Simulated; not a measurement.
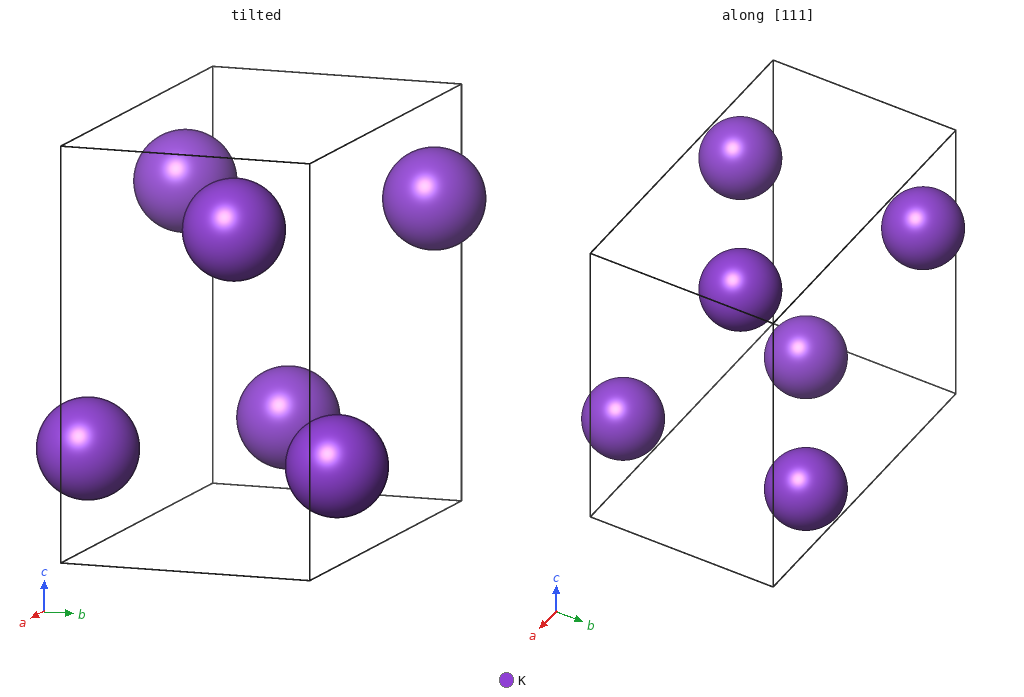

Shown here is a spheres-only view of the crystal, taken slightly off an axis and along [111]. One conventional unit cell is framed, with atoms on its boundary repeated.

The element is potassium. Space group: C2/m (No. 12). Lattice: base-centred monoclinic. The cell holds four atoms.

Provenance: a structure listed in the Materials Project. The cell was then strained or its atoms displaced on purpose. A calculation with the program used it as input.

Run time: the PBEsol single point behind this (2 atoms in its input) took 16 s of wall time on one thread (processor not recorded). The program was a development build.
